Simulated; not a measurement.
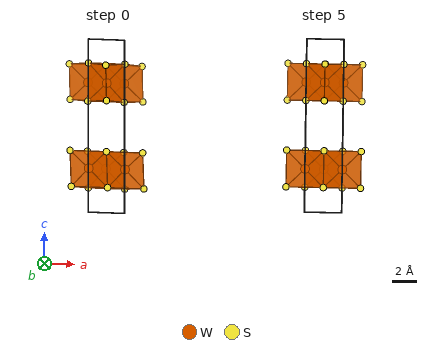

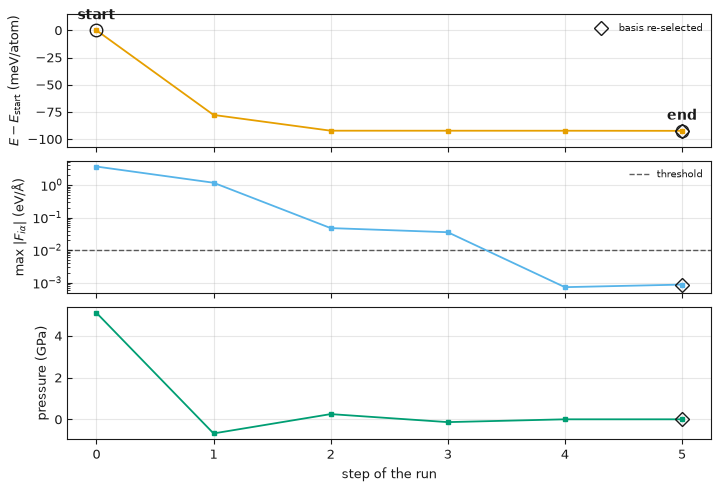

First and last geometry of a relaxation of solid WS2 (set up in P1), with the history of the run. Style: polyhedral. Shown: the cell of the calculation, along the b axis.

Case: all atoms moved at random, sigma 0.05 Å for each component, cell strained at random, sigma 0.01; relaxed back.

Theory: DFT PBE, scalar-relativistic, plane waves, PAW. Settings: plane-wave cutoff 420 eV; k-point mesh 8 × 4 × 2; occupations gaussian; smearing width 0.05 eV; no spin polarisation; cell and atoms relaxed; force threshold 0.01 eV/Å; at most 80 steps.

Question: Read the history and describe the run.

Answer: It converged. The largest moves relative to the cell, 0.11 Å, are those of S atoms. By element the largest moves are S 0.11 Å, W 0.09 Å. Cell: a 3.107 → 3.187 Å (+2.6 %), b 5.541 → 5.522 Å (−0.4 %), c 14.794 → 14.813 Å (+0.1 %), β 92.0° → 90.3°, γ 90.6° → 90.0°. Volume +2.4 %. Some distances before and after: S–W 2.250 → 2.420 Å, S–W 2.280 → 2.420 Å, S–W 2.541 → 2.420 Å, S–W 2.316 → 2.420 Å. Bond angles that change, for instance: S–W–S 126.4° → 135.3°, S–W–S 129.0° → 135.3°, S–W–S 88.2° → 82.4°. Within 0.06 Å the space group is P1 at the start and C2/m at the end; at a tighter tolerance it can be lower. After 4 accepted moves (5 points after the start) the energy has fallen by 92.3 meV per atom. Largest force component: 3.7 eV/Å at the start, 0.00088 eV/Å at the end. The pressure goes from 5.10 to 0.00 GPa. At 1 point the geometry stayed and the basis and grid were re-selected for the new cell (energy shift of 0.1 meV per atom at most each time). Cost: 4 min on 2 threads of Arm Neoverse V1 (shared host), peak memory 0.76 GiB.

Limits of the set-up: without a dispersion correction the spacing of layers or molecules that only dispersion holds together is unreliable.
